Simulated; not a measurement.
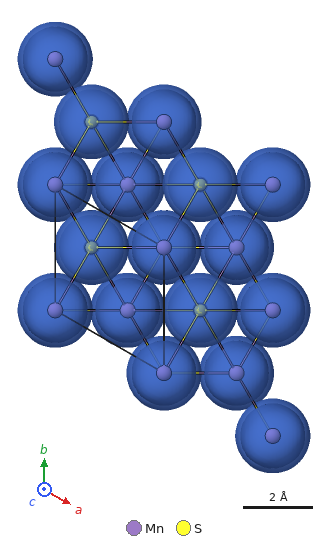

*MnS. Isosurface of the valence charge density (pseudo) at 0.4 e/Å³ (blue), seen along the c axis. Sticks mark near contacts.*

Space group Fm-3m (the run itself found R-3m); computed pressure about −4 GPa in this cell; spin-polarised.

All numbers below come from Kohn-Sham DFT of a periodic cell, PBE, built-in PAW.

Core electrons are frozen (PAW), and the valence fields are smoothed inside the atomic spheres.

The calculation's input:

```
crystal:
  lattice:
    - [5.22449978, 2.61224989, 2.61224989]
    - [2.61224989, 5.22449978, 2.61224989]
    - [2.61224989, 2.61224989, 5.22449978]
  atoms:
    - { symbol: Mn, position: [0.0, 0.0, 0.0], spin: 4.0 }
    - { symbol: Mn, position: [0.5, 0.5, 0.5], spin: -4.0 }
    - { symbol: S, position: [0.25, 0.25, 0.25] }
    - { symbol: S, position: [0.75, 0.75, 0.75] }
hamiltonian:
  xc: pbe
  pseudopotentials: { kind: paw }
magnetization:
  spin_polarized: true
kpoints:
  mp_grid: { grid: [6, 6, 6] }
scf:
  occupations: { method: gaussian, width: 0.05 }
output:
  forces: true
  stress: true
  eigenvalues: true
  write_density: true
  write_potential: true
  elf: true
  volumetric_format: npy
```

Command:

```sh
dft run input.yaml --threads 2 --pin off --max-ram 5632MiB --backend cpu --events-out ev --progress --plain --runs-dir out
```

Below, planes, directions and counts refer to the cell of the magnetic structure (a = 3.69 Å, b = 3.69 Å, c = 18.10 Å, α = 90.00°, β = 90.00°, γ = 120.00°).

> Which contacts does the surface bridge?

At this value the density breaks into separate islands; it holds about 80 % of the electrons treated as valence (semicore included). It bridges none of the near contacts. It is pinched off along the sampled Mn–S (2.61 Å) contacts. On the grid the lowest density along these lines, outside the cores, is 0.29 e/Å³ (Mn–S, 2.61 Å).

The PBE single point behind this (4 atoms in its input) took 5.5 s of wall time on 2 threads of Arm Neoverse V2, with a peak memory of 0.44 GiB. The host was shared, so the time is rough. The program was a development build.
